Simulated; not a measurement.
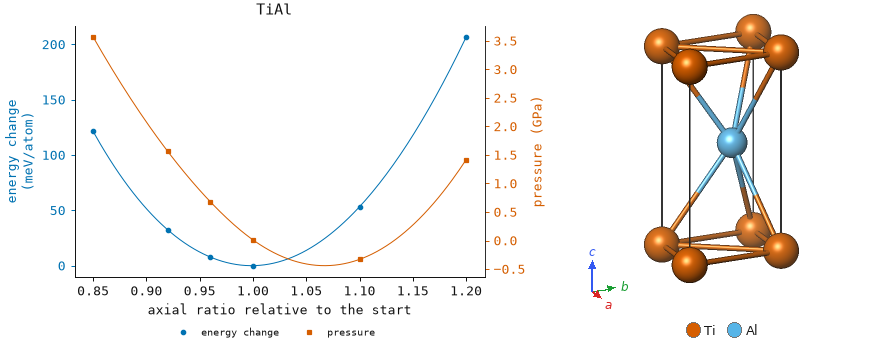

The plot gives the computed energy change and pressure against relative axial ratio for TiAl, space group P-6m2 (No. 187). The cell is drawn beside the plot.

The given structure:
```xyz
2
Lattice="2.8686 0.0000 0.0000 -1.4343 2.4843 0.0000 0.0000 0.0000 4.6339" Properties=species:S:1:pos:R:3 pbc="T T T"
Ti    0.0000    0.0000    0.0000
Al    0.0000    1.6562    2.3169
```

Calculation: deformation of a crystal at fixed volume, lengths along the axis scaled against those across it, fractional coordinates fixed, by plane-wave density functional theory with PAW datasets, free energies less that of the undisturbed cell, pressure positive in compression; scalar-relativistic. Level: r2SCAN, no spin polarisation.

wave cutoff 500 eV; k mesh 24×24×14; occupations Gaussian; smearing width 0.15 eV; k shift (0, 0, 0) (mesh steps); start relaxed; path axial; axis direction (0, 0, 1) (Cartesian unit vector).

### Where does the curve of the energy change have its lowest point?

The lowest computed point is at relative axial ratio 1.00 (0 meV/atom), and no other minimum shows.

### What does the pressure do across the range?

It goes from 3.567 GPa at relative axial ratio 0.85 to 1.417 GPa at 1.20, not monotonically, with a low of −0.330 GPa at 1.10, and changes sign near 1.00 and 1.12.

Caveats: the atomic fractions, and in a volume scan the shape, are frozen while scaling, which makes layered, chain and framework solids too stiff.

Time and hardware: 6 of the runs behind this (r2SCAN single point; inputs of 2 atoms) took 66 s to 1.7 min of wall time each (median 79 s), on one thread of Intel Xeon at 2.5 GHz (Skylake/Cascade Lake). Launch command: `dft run input.yaml --threads 1 --pin off --max-ram 2560MiB --backend cpu --events-out ev --progress --plain --runs-dir out`. The hosts were shared with other jobs. The program was a development build.
